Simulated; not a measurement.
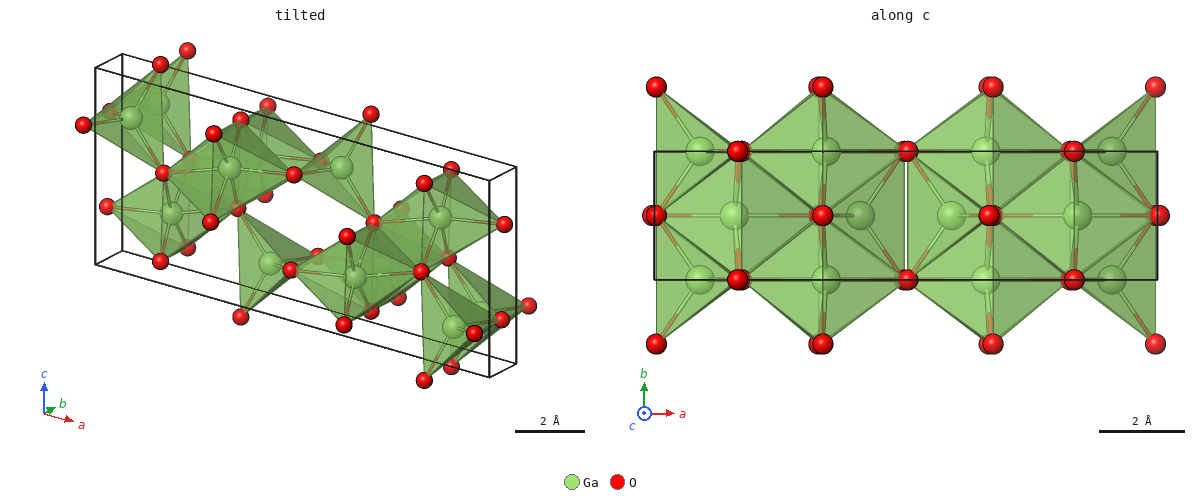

An orthographic polyhedral view of the structure, slightly off an axis and along the c axis. The edges of the conventional unit cell are marked. Some atoms of the next cells are drawn as well.

What can be read from this drawing?

The formula is Ga2O3. Space group C2/m (No. 12), lattice base-centred monoclinic. Atoms per cell: 20 (8 Ga, 12 O). Ga takes two kinds of site: 4i with six O in a distorted octahedral arrangement at about 1.9 to 2.1 Å; 4i with four O in a distorted tetrahedral arrangement at about 1.8 Å. O takes three kinds of site: 4i with three Ga in a distorted trigonal planar arrangement at about 1.8 to 1.9 Å; 4i with four Ga in a distorted tetrahedral arrangement at about 1.9 to 2.1 Å; 4i with three Ga at about 1.8 to 1.9 Å. The bonds build a three-dimensional framework.

It derives from a structure listed in the Materials Project. Earlier steps of the study, as a rule a relaxation of our own, may have changed the cell and positions, so they can lie some per cent off the listed ones. The program was used for an electronic-structure calculation on it.

Timing: the PBEsol single point behind this (40 atoms in its input) took 7.3 s (wall time) on 8 threads of Arm Neoverse V1, with a peak memory of 1.9 GiB. Command: `dft run input.yaml --threads 8 --pin off --max-ram 16384MiB --backend cpu --events-out ev --progress --plain --runs-dir out`. The host was shared with other jobs. The program was a development build.
